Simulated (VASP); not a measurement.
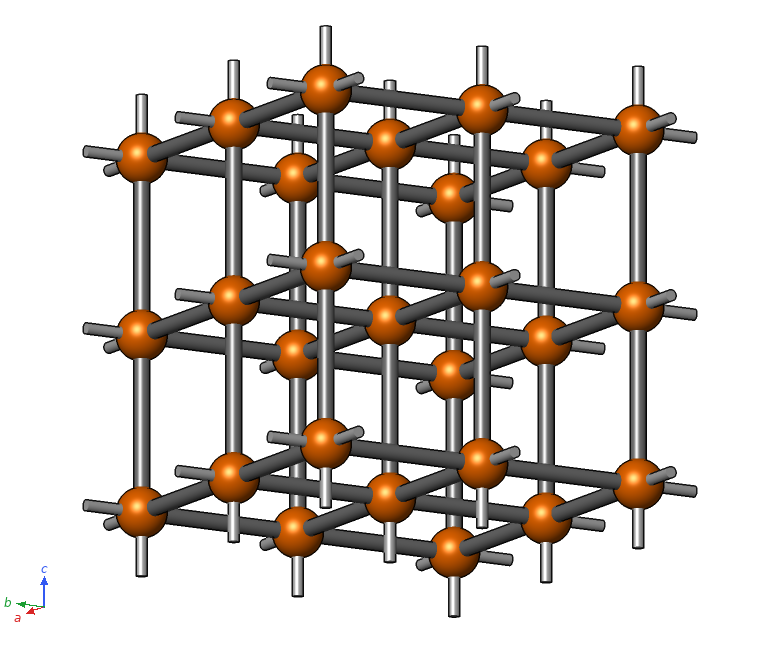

The picture shows a finite piece of the underlying net of a crystal structure, nodes on the atoms' positions. Nodes are coloured by topological kind. Short stubs are edges that leave the cut-out.

### Classify the net: periodicity, connectivity, name.

A uninodal 6-connected, three-periodic net. It is the pcu net, known from NaCl, ReO3 and the B-X framework of perovskite.

### Give point symbol and coordination sequence.

4¹²·6³, sequence 6, 18, 38, 66, 102.

Origin of the net. DySb (space group Fm-3m, No. 225). Coordinates: an entry of the Crystallography Open Database, as set up for an electronic-structure calculation. Bonds are taken as Dy–Sb below 3.5 Å. Atoms with one bond or none are removed and atoms with two bonds are replaced by edges, until no such atom is left. Dy and Sb are 6-connected nodes.

The PBE single point behind this (2 atoms in its input) took 2.7 min of wall time on one MPI rank of Intel Xeon Platinum 8488C (Sapphire Rapids). The command was `mpirun -np 1 vasp_std > vasp.out`. The host was shared with other jobs.
